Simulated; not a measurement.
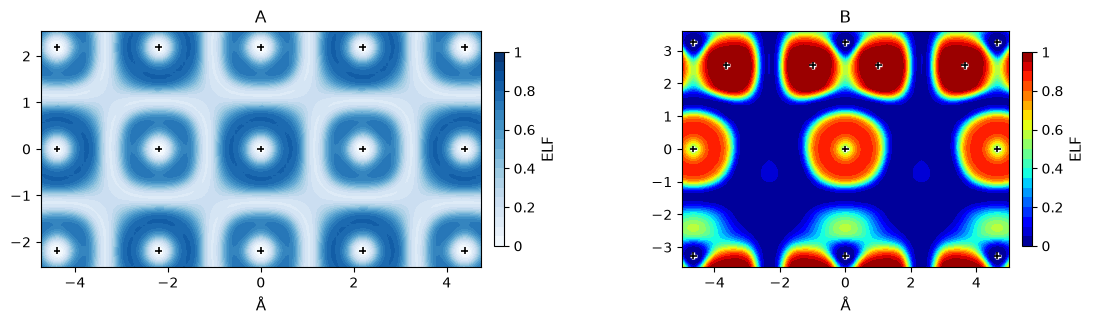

The electron localisation function of 2 systems, each on a plane through atoms (crosses mark nuclei in the plane).

Method: DFT PBE+D3(BJ), scalar-relativistic, plane waves, PAW.

System 1: KBH$_{4}$, the (100) plane of the conventional cell. Space group P4₂/nmc.

```
K B H
1.0
     4.64071    0.00000    0.00000
     0.00000    4.64071    0.00000
     0.00000    0.00000    6.51857
K B H
2 2 8
Direct
  0.00000 0.00000 0.00000
  0.50000 0.50000 0.50000
  0.00000 0.00000 0.50000
  0.50000 0.50000 0.00000
  0.50000 0.28391 0.89142
  0.21609 0.00000 0.39142
  0.50000 0.71609 0.89142
  0.78391 0.00000 0.39142
  0.00000 0.21609 0.60858
  0.71609 0.50000 0.10858
  0.00000 0.78391 0.60858
  0.28391 0.50000 0.10858
```

System 2: TaN, the (010) plane of the conventional cell. Space group Fm-3m.

```cif
data_structure
_symmetry_space_group_name_H-M 'P 1'
_symmetry_Int_Tables_number 1
_cell_length_a 4.3851
_cell_length_b 4.3851
_cell_length_c 4.3851
_cell_angle_alpha 90.000
_cell_angle_beta 90.000
_cell_angle_gamma 90.000
_cell_volume 84.32
loop_
_atom_site_label
_atom_site_type_symbol
_atom_site_fract_x
_atom_site_fract_y
_atom_site_fract_z
_atom_site_occupancy
Ta1 Ta 0.50000 0.00000 0.00000 1
Ta2 Ta 0.00000 0.50000 0.00000 1
Ta3 Ta 0.00000 0.00000 0.50000 1
Ta4 Ta 0.50000 0.50000 0.50000 1
N1 N 0.00000 0.00000 0.00000 1
N2 N 0.50000 0.50000 0.00000 1
N3 N 0.50000 0.00000 0.50000 1
N4 N 0.00000 0.50000 0.50000 1
```

Question: Match each panel to its system.

Answer: Panel A is system 2, TaN: the plane holds Ta and N. Ta–N (2.19 Å): the ELF peaks at about 0.80 in the valence shell of N, 0.7 Å from its nucleus, and is about 0.15 at the midpoint (no shared electron pair shows on this line). Panel B is system 1, KBH$_{4}$: the plane holds K, B and H. B–H (1.23 Å): the ELF climbs to about 1 towards the hydrogen, as it does in any bond to H; a covalent bond by its length.

Time and hardware: of two timed runs behind this (PBE+D3(BJ) cell relaxation; inputs of 2 to 12 atoms), the shorter took 6.8 s of wall time and the longer 8.5 s, on 2 to 4 threads of AMD EPYC 7B13 (Zen 3) or Arm Neoverse V1. Launch command of the longer: `dft run input.yaml --threads 2 --pin off --max-ram 5120MiB --backend cpu --events-out ev --progress --plain --runs-dir out`. The hosts were shared, and the program was a development build.
